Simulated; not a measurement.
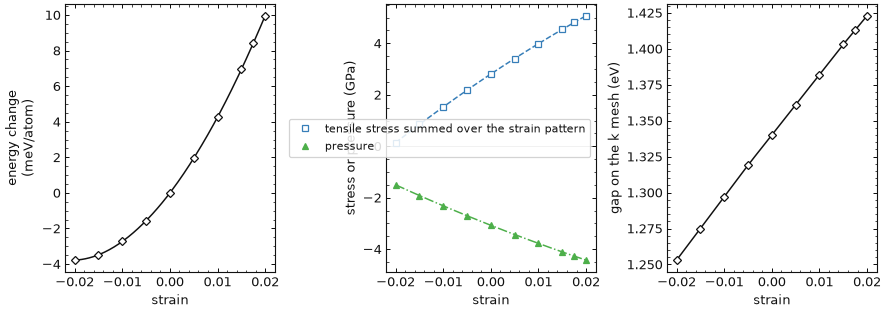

Plotted: energy change, tensile stress summed over the strain pattern, pressure and gap on the k mesh against strain for SnO, space group Pmn2_1 (No. 31).

Cell as given: a = 3.355 Å, b = 5.674 Å, c = 4.222 Å, α = 90.00°, β = 90.00°, γ = 90.00°; 4 atoms.

Method: homogeneous strain of a crystal along one Voigt pattern with engineering shear, fractional coordinates fixed, by plane-wave density functional theory with PAW datasets, free energies less that of the undisturbed cell, pressure positive in compression; scalar-relativistic. Level: PBEsol, no spin polarisation.

- wave cutoff: 420 eV
- k mesh: 8×6×6
- occupations: Gaussian
- smearing width: 0.05 eV
- k shift: (0, 0, 0) (mesh steps)
- start: as given
- strain pattern: (0, 1, 0, 0, 0, 0) (xx yy zz yz xz xy with engineering shear)

The numbers behind the figure:

| strain | energy change (meV/atom) | tensile stress summed over the strain pattern (GPa) | pressure (GPa) | gap on the k mesh (eV) |
| --- | --- | --- | --- | --- |
| −0.0200 | −3.78 | 0.139 | −1.498 | 1.253 |
| −0.0150 | −3.48 | 0.846 | −1.914 | 1.275 |
| −0.0100 | −2.73 | 1.526 | −2.314 | 1.297 |
| −0.0050 | −1.56 | 2.180 | −2.700 | 1.319 |
| 0.0000 | 0.00 | 2.808 | −3.072 | 1.340 |
| 0.0050 | 1.95 | 3.410 | −3.431 | 1.361 |
| 0.0100 | 4.26 | 3.987 | −3.775 | 1.382 |
| 0.0150 | 6.94 | 4.542 | −4.108 | 1.403 |
| 0.0175 | 8.41 | 4.811 | −4.269 | 1.413 |
| 0.0200 | 9.96 | 5.074 | −4.427 | 1.423 |

Limits of the calculation: reference crystal is not relaxed.

Run times: 10 of the runs behind this (PBEsol single point; inputs of 4 atoms) needed 3.5 to 5.1 s of wall time each (median 3.8 s), on 1 to 2 threads of Arm Neoverse V2 (where recorded). Launch command of the longest: `dft run input.yaml --threads 2 --pin off --max-ram 5120MiB --backend cpu --events-out ev --progress --plain --runs-dir out`. Some hosts were shared, and the program was a development build.
